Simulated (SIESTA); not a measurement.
# A series of single points on ScC

System: ScC (2 atoms in the cell).
Method: Kohn-Sham DFT of a periodic cell, PBE, PseudoDojo 0.4 standard, converted to PSML, no spin polarisation (SIESTA 5.4.2).

The 7 runs differ only in the geometry, by an even scaling of the cell at fixed fractional positions. The structure derives from a Materials Project entry.

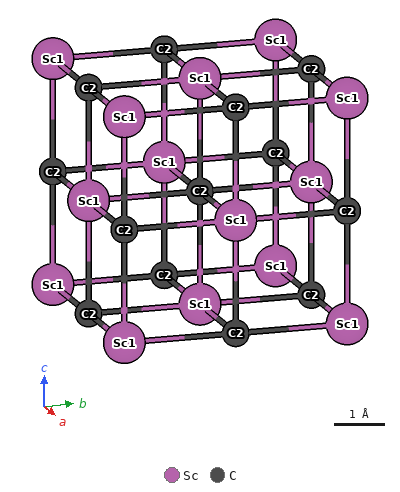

Figure 1. The structure of run 4 (ball-and-stick view of the cell 4 times as large as that of the calculation, set on its symmetry axes, seen slightly off an axis; atoms are numbered from 1 in the order of the input).

## Input of run 4
```
SystemName                      ScC
SystemLabel                     ScC
NumberOfSpecies                 2
NumberOfAtoms                   2
%block ChemicalSpeciesLabel
  1  21 Sc
  2   6 C
%endblock ChemicalSpeciesLabel

LatticeConstant                 1.0 Ang
%block LatticeVectors
     0.0000000000     2.3428730000     2.3428730000
     2.3428730000     0.0000000000     2.3428730000
     2.3428730000     2.3428730000     0.0000000000
%endblock LatticeVectors
AtomicCoordinatesFormat         Fractional
%block AtomicCoordinatesAndAtomicSpecies
     0.0000000000     0.0000000000     0.0000000000  1  Sc
     0.5000000000     0.5000000000     0.5000000000  2  C
%endblock AtomicCoordinatesAndAtomicSpecies

%block kgrid.MonkhorstPack
   10   0   0  0.0
    0  10   0  0.0
    0   0  10  0.0
%endblock kgrid.MonkhorstPack
XC.Functional                   GGA
XC.Authors                      PBE
PAO.BasisSize                   DZP
PAO.EnergyShift                 0.002 Ry
Mesh.Cutoff                     800 Ry
OccupationFunction              FD
ElectronicTemperature           0.05 eV
MaxSCFIterations                120
SCF.MustConverge                false
SCF.Mixer.Method                Pulay
SCF.Mixer.Weight                0.25
SCF.Mixer.History               8
SCF.DM.Tolerance                5.0e-05
SCF.H.Tolerance                 1.0e-03 eV
WriteForces                     true
Charge.Mulliken                 end
Charge.Hirshfeld                end
Charge.Voronoi                  end
SaveRho                         true
SaveElectrostaticPotential      true
%block PAO.Basis
  Sc 5
  n=3 0 1
    3.435
  n=4 0 2
    9.500 0.000
  n=3 1 1
    3.937
  n=4 1 1
    9.500
  n=3 2 2
    7.415 0.000
%endblock PAO.Basis
```

Command:
```bash
siesta ScC.fdf > ScC.out 2>&1
```

Lattice vectors (Å) and fractional positions of run 4:
```
   0.000000    2.342873    2.342873
   2.342873    0.000000    2.342873
   2.342873    2.342873    0.000000
Sc  0.000000  0.000000  0.000000
C   0.500000  0.500000  0.500000
```

Run 3 has the same physical settings and fractional positions; its lattice vectors (Å) are:
```
   0.000000    2.327149    2.327149
   2.327149    0.000000    2.327149
   2.327149    2.327149    0.000000
```

## Results, with one run withheld

| run | volume per atom (Å³) | free energy per atom, from the lowest run given (meV) | pressure (GPa) |
| --- | --- | --- | --- |
| 1 | 12.089 | 22.77 | 10.24 |
| 2 | 12.346 | 9.47 | 6.39 |
| 3 | 12.603 | ? | ? |
| 4 | 12.860 | 0.00 | −0.25 |
| 5 | 13.117 | 2.80 | −3.18 |
| 6 | 13.375 | 10.01 | −5.72 |
| 7 | 13.632 | 21.07 | −8.02 |

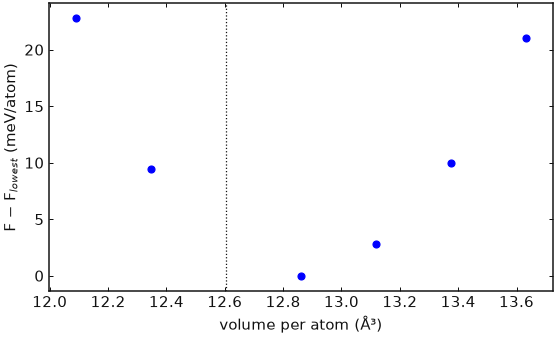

Figure 2. Free energy per atom of the runs given; the dotted line marks run 3.

Estimate the energy of run 3 from the others.

A cubic polynomial in V^(−2/3) (the Birch–Murnaghan form), fitted to the 6 runs given, misses them by at most 0.02 meV per atom. With x = V^(−2/3) − 0.18196 Å⁻², it reads F = 0.080687 − 369.71 x + 4.1058e+05 x² + 1.3309e+05 x³ (meV per atom). At run 3 it gives 2.06 meV per atom, and the run itself gives 2.08. The slope of the fit gives a pressure −dF/dV of 2.88 GPa there, and the run prints 2.87 GPa. The fit has its minimum at 12.836 Å³ per atom, where V d²F/dV² gives 152 GPa: the bulk modulus at this level, since symmetry fixes the shape and the positions.

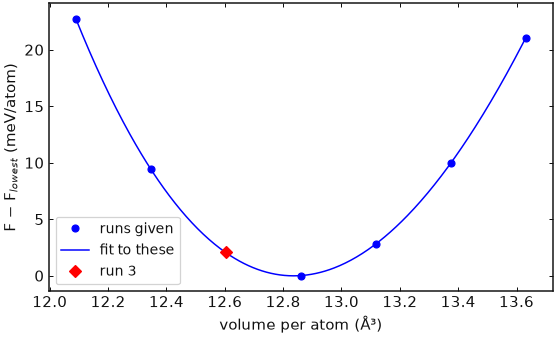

Figure 3. The fit and the withheld run.

## Some lines of the output (run 3)
```
[...]
outcell: Cell volume (Ang**3)        :     25.2059
stepf: Fermi-Dirac step function
siesta: Etot    =     -1478.316654
siesta: FreeEng =     -1478.333699
        iscf     Eharris(eV)        E_KS(eV)     FreeEng(eV)     dDmax    Ef(eV) dHmax(eV)
siesta: E_KS(eV) =            -1480.8219
siesta: E_KS - E_eggbox =     -1480.8219
siesta: Etot    =     -1480.821862
siesta: FreeEng =     -1480.832571
siesta:         Fermi =      -9.161764
siesta: Cell volume =         25.205906 Ang**3
    Orbital volume contribution        =           2.695259 eV
```

Notes: Points of doubt noted for this run: mulliken charges of long orbitals. With a small basis of atomic orbitals these values can differ much from converged plane-wave results.

Cost: 7 timed runs behind this (PBE single point; inputs of 2 atoms) took 65 to 77 s of wall time each (median 71 s), on one thread of Arm Neoverse V2. Launch command of the longest: `siesta < ScC.fdf > ScC.out 2>&1`. The hosts were shared with other jobs.
